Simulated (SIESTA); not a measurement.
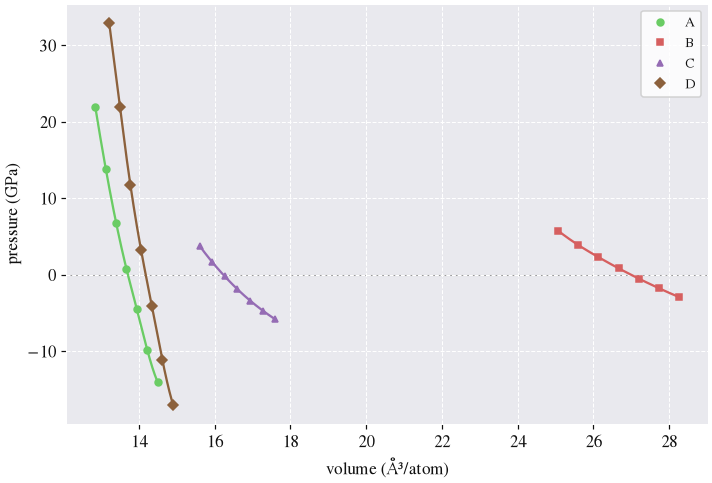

The plot gives the computed pressure against volume, with one curve for each element, for Al, Ir, Rh and Sb (all in space group Fm-3m (No. 225)). The labels are replaced by letters.

Method: DFT in numerical atomic orbitals with pseudopotentials, no spin polarisation; energies at scaled volumes of the given cell, shape and fractions fixed, counted from the fit's minimum, third-order Birch-Murnaghan fit (SIESTA 5.4.2). Level: PBEsol.

- occupations: Fermi–Dirac
- smearing width: 0.05 eV
- potentials: PseudoDojo 0.4 standard, converted to PSML, two zetas on semicore shells

Question: Which letter stands for which compound?

Answer: A: Rh; B: Sb; C: Al; D: Ir.

Caveats: mulliken charges mean little with such far-reaching orbitals; potentials made for another functional (Ir); short basis over semicore shells (Ir); valence orbitals made in semicore potential (Ir).

Time and hardware: 4 timed runs behind this (PBEsol equation of state) took 2.7 to 7.5 min of wall time each, on one thread of various AMD EPYC, Arm Neoverse and Intel Xeon processors. The hosts were shared, so the times are rough.
